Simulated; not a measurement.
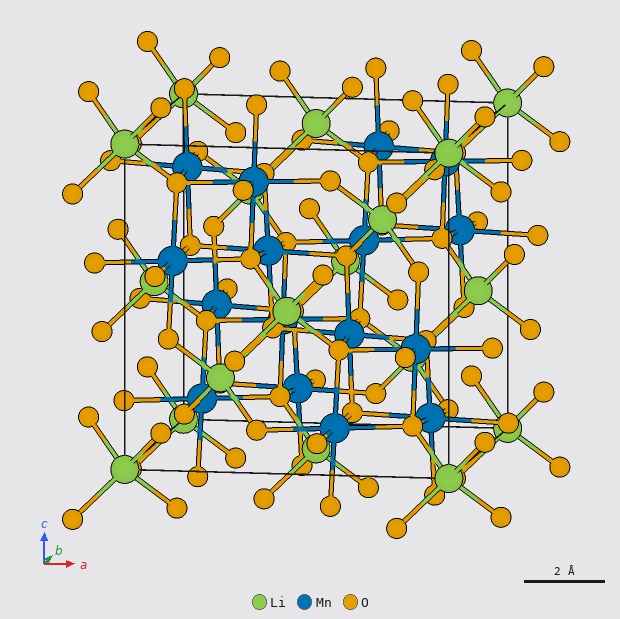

Drawn in the ball-and-stick manner and seen slightly off an axis. The frame is the conventional unit cell; atoms at its boundary are shown with their periodic copies. Some neighbours outside the box are added.

Cell dimensions are a = 8.305 Å, b = 8.305 Å, c = 8.305 Å, α = 90.00°, β = 90.00°, γ = 90.00°.

The composition is LiMn$_{2}$O$_{4}$.

### Which Bravais lattice does it have?

Face-centred cubic.

### Space group?

Fd-3m (No. 227), with Li on 8a, Mn on 16d and O on 32e.

### Which known structure type is this?

Spinel.

### What lies around Mn?

Six O in a distorted octahedral arrangement at about 2.0 Å. Some metal-metal contacts may not be counted.

### What does the coordination shell of Li look like?

Each Li has four O in a tetrahedral arrangement at about 2.0 Å. Some metal-metal contacts may not be counted.

### Is the bonded network molecular, chain-like, layered or three-dimensional?

The bonds build a three-dimensional framework.

Where the cell comes from: a structure as deposited in the Crystallography Open Database, scaled to 102.1 % of the listed volume. No relaxation was applied. A calculation with the program used it as input.

At this level of theory the cell isn't at rest (stretched, at -10 GPa and force components up to 0.7 eV/Å), so its distances can differ from those at equilibrium, the more so the softer the solid.

The run behind this (14 atoms in its input) took 5.1 min (wall time) on 2 threads (processor not recorded). Command: `dft run input.yaml --threads 2 --pin off --max-ram 5120MiB --backend cpu --events-out ev --progress --plain --runs-dir out`. The program was a development build.
